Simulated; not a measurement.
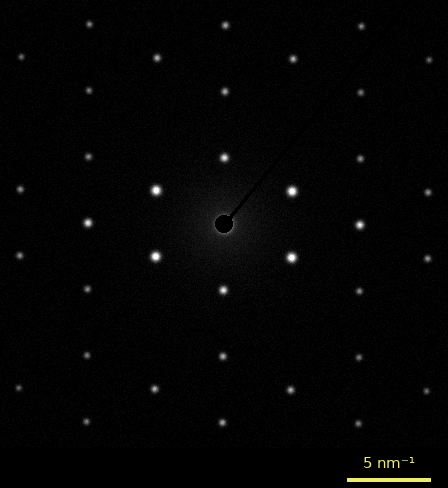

The pattern is a kinematic simulation for 80 kV electrons (no multiple scattering; isotropic B = 0.8 Å²).

Read the repeat vectors of the pattern off the scale bar.

The spots form a centred rectangular net whose two shortest vectors correspond to d = 2.51 Å and 2.19 Å, 64.0° apart.

What is the point symmetry of the pattern, intensities included?

2mm. A zero-layer kinematic pattern is always centrosymmetric (Friedel's law).

What was simulated?

This cannot be fixed from one zone alone; the pattern is [101] of Au, space group Cmcm (No. 63), a = 2.84 Å, b = 5.01 Å, c = 4.79 Å. The net vectors are 0 2 0 and 1 1 -1. Structure: coordinates from a relaxation with DFT PBEsol, scalar-relativistic, plane waves, PAW.

The PBEsol cell relaxation behind this (2 atoms in its input) took 72 s (wall time) on one thread (processor not recorded). The program was a development build.
